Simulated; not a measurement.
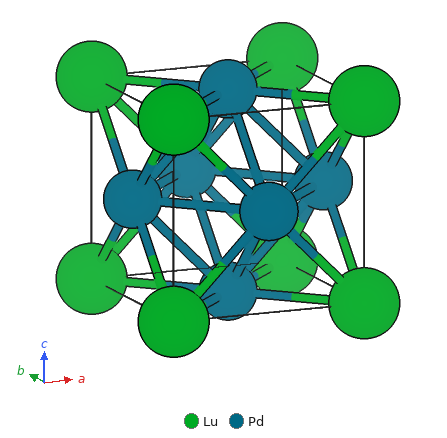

Shown here is a ball-and-stick view of the crystal, taken slightly off an axis. The edges of the conventional unit cell are marked.

The lattice constants are a = 4.044 Å, b = 4.044 Å, c = 4.044 Å, α = 90.00°, β = 90.00°, γ = 90.00°.

Bonding distances used: Lu–Pd up to 3.20 Å, Pd–Pd up to 3.20 Å (cut-off distances).

Q: Count the atoms and give the formula.

A: LuPd$_{3}$. The cell holds 1 Lu, 3 Pd, counting shared atoms by their share.

Q: What is the Hermann-Mauguin symbol of the space group?

A: Pm-3m (No. 221), with Lu on 1a and Pd on 3c.

Q: What structure family is shown?

A: Cu₃Au (L1₂) type.

Q: How far does the bonding extend?

A: The bonds build a three-dimensional framework.

Provenance: a structure listed in the Materials Project. Earlier steps of the study may have refined or changed the cell and positions. It was run through an electronic-structure code as a DFT input.

At this level of theory the cell isn't at rest (stretched, at -8 GPa), so its distances can differ from those at equilibrium, the more so the softer the solid.

Run time: the run behind this (4 atoms in its input) took 53 s of wall time on one thread (processor not recorded). The program was a development build.
